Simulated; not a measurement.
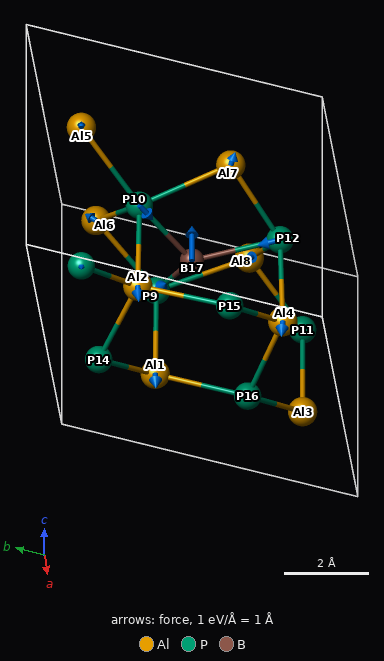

Starting geometry of a defect cell of composition Al8BP8 (cell charge +2) with the computed forces as blue arrows. A ball-and-stick model of the cell of the calculation, reduced to other axes (origin shifted), seen from a free direction. Lengths and directions refer to the drawn axes.

Case: B interstitial, charge +2, atoms relaxed at the host's cell.

Theory: DFT PBE, scalar-relativistic, plane waves, PAW.

Input
```yaml
crystal:
  lattice:
    - [0.0, 0.0, 6.3808424444]
    - [3.887622419, -6.7335595501, 0.0]
    - [3.8876224188, 6.7335595502, 0.0]
  atoms:
    - { symbol: Al, position: [-0.0129751626, 0.3263651906, 0.1631825953], spin: 0.1 }
    - { symbol: Al, position: [-0.0129751626, 0.8368174047, 0.1631825953], spin: 0.1 }
    - { symbol: Al, position: [-0.0138319606, 0.3333333333, 0.6666666667] }
    - { symbol: Al, position: [-0.0129751626, 0.8368174047, 0.6736348094], spin: 0.1 }
    - { symbol: Al, position: [0.5142107749, 0.6666666667, 0.3333333333] }
    - { symbol: Al, position: [0.5002061923, 0.1726154784, 0.3452309568] }
    - { symbol: Al, position: [0.5002061923, 0.6547690432, 0.8273845216] }
    - { symbol: Al, position: [0.5002061923, 0.1726154784, 0.8273845216] }
    - { symbol: P, position: [0.3605788111, 0.3166710881, 0.1583355441], spin: 0.1 }
    - { symbol: P, position: [0.3605788111, 0.8416644559, 0.1583355441], spin: 0.1 }
    - { symbol: P, position: [0.3584660595, 0.3333333333, 0.6666666667] }
    - { symbol: P, position: [0.3605788111, 0.8416644559, 0.6833289119], spin: 0.1 }
    - { symbol: P, position: [0.8843406178, 0.6666666667, 0.3333333333] }
    - { symbol: P, position: [0.8670307137, 0.1676073318, 0.3352146635], spin: 0.1 }
    - { symbol: P, position: [0.8670307137, 0.6647853365, 0.8323926682], spin: 0.1 }
    - { symbol: P, position: [0.8670307137, 0.1676073318, 0.8323926682], spin: 0.1 }
    - { symbol: B, position: [0.2908642739, 0.0, 0.0], spin: 0.1 }
  host:
    lattice:
      - [3.8876224189, 0.0, 0.0]
      - [-1.9438112095, 3.3667797751, 0.0]
      - [0.0, 0.0, 6.3808424444]
    atoms:
      - { symbol: Al, position: [0.3333333333, 0.6666666667, 4.68392e-05] }
      - { symbol: Al, position: [0.6666666667, 0.3333333333, 0.5000468392] }
      - { symbol: P, position: [0.3333333333, 0.6666666667, 0.3749531608] }
      - { symbol: P, position: [0.6666666667, 0.3333333333, 0.8749531608] }
total_charge: 2
basis:
  ecutwfc: 420
  xc_grid: 2
kpoints:
  mp_grid: { grid: [3, 3, 3], shift: [0.0, 0.0, 0.0] }
hamiltonian:
  xc: pbe
scf:
  occupations: { method: gaussian, width: 0.01 }
output:
  forces: true
  stress: false
  eigenvalues: true
  populations: true
  charged_corrections:
    defect_position: [0.17857143, 0.0, 0.0]
    epsilon: [[10.2174, 0.0, 0.0], [0.0, 10.2174, 0.0], [0.0, 0.0, 10.9919]]
  write_density: true
  write_potential: true
  elf: true
  volumetric_format: npy
magnetization:
  spin_polarized: true
relax:
  adjacent_minimum: "off"
  f_tol: 0.025
  max_steps: 45
```

Command:
```bash
dft run input.yaml --threads 4 --pin off --max-ram 8192MiB --backend cpu --events-out ev --progress --plain --runs-dir out
```

Question: Is this structure relaxed? If not, where do the atoms go?

Answer: It isn't relaxed: the largest force vector, on B17, is 1.01 eV/Å. The atoms end up moving mostly along the starting forces (cosine between the two patterns 0.91). B17 moves most: 0.34 Å along +c. Largest moves by element: B 0.34 Å, P 0.10 Å, Al 0.07 Å. The cell doesn't change. Among the contacts that change: P10–B17 2.178 → 2.041 Å, Al5–P10 2.552 → 2.640 Å, Al1–P9 2.384 → 2.422 Å, Al6–P11 2.346 → 2.323 Å. Among the angles between lasting bonds that change: Al4–P12–B17 79.8° → 91.6°, Al5–P12–B17 169.2° → 160.3°, P10–Al7–P12 100.3° → 94.0°. The energy falls by 0.348 eV per cell of the calculation in 4 geometry steps. The largest force component goes from 1 to 0.0036 eV/Å.

Limits of the set-up: the periodic images lie only 6.4 Å apart, so the values are limited by the cell's size; the cell is charged, on a uniform background, and energies carry no finite-size correction.

Cost: the PBE relaxation behind this (17 atoms in its input) took 65 s of wall time on 4 threads of Arm Neoverse V1, with a peak memory of 0.81 GiB. The machine was shared, and the program was a development build.
